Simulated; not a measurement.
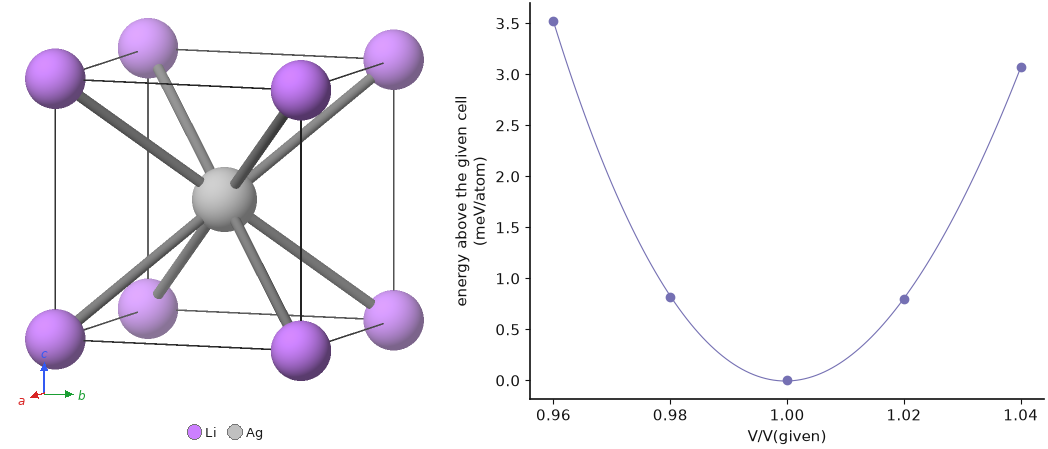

The picture above shows the energy above the given cell against V/V(given) for LiAg, space group Pm-3m (No. 221). The conventional cell is drawn beside the plot.

The given structure:
```cif
data_structure
_symmetry_space_group_name_H-M 'P 1'
_symmetry_Int_Tables_number 1
_cell_length_a 3.1695
_cell_length_b 3.1695
_cell_length_c 3.1695
_cell_angle_alpha 90.000
_cell_angle_beta 90.000
_cell_angle_gamma 90.000
_cell_volume 31.84
loop_
_atom_site_label
_atom_site_type_symbol
_atom_site_fract_x
_atom_site_fract_y
_atom_site_fract_z
_atom_site_occupancy
Li1 Li 0.00000 0.00000 0.00000 1
Ag1 Ag 0.50000 0.50000 0.50000 1
```

Method: plane-wave density functional theory, PAW datasets, Gaussian smearing 0.05 eV: equation of state, the given cell scaled in volume with shape and atoms relaxed at each volume (as far as symmetry leaves them free); third-order Birch-Murnaghan fit. Level: PBE, no spin polarisation.

```
    setting     value
    PAW set    soft_2
wave cutoff    420 eV
     k mesh  10×10×10
```

V(given) is 15.92 Å³/atom.

### What equilibrium volume and bulk modulus follow from the curve?

A third-order Birch–Murnaghan fit gives V0 = 15.92 Å³/atom, B0 = 41.3 GPa and B′ = 5.1.

### Is there a gap?

No, the levels on the k mesh show a metal at every point.

Cost: 5 of the runs behind this (PBE single point; inputs of 2 atoms) took 0.97 to 7.6 s of wall time each (median 1 s), on 2 threads of Arm Neoverse V1. Launch command: `dft run input.yaml --threads 2 --pin off --max-ram 2662MiB --backend cpu --events-out ev --progress --plain --runs-dir out`. The hosts were shared, and the program was a development build.
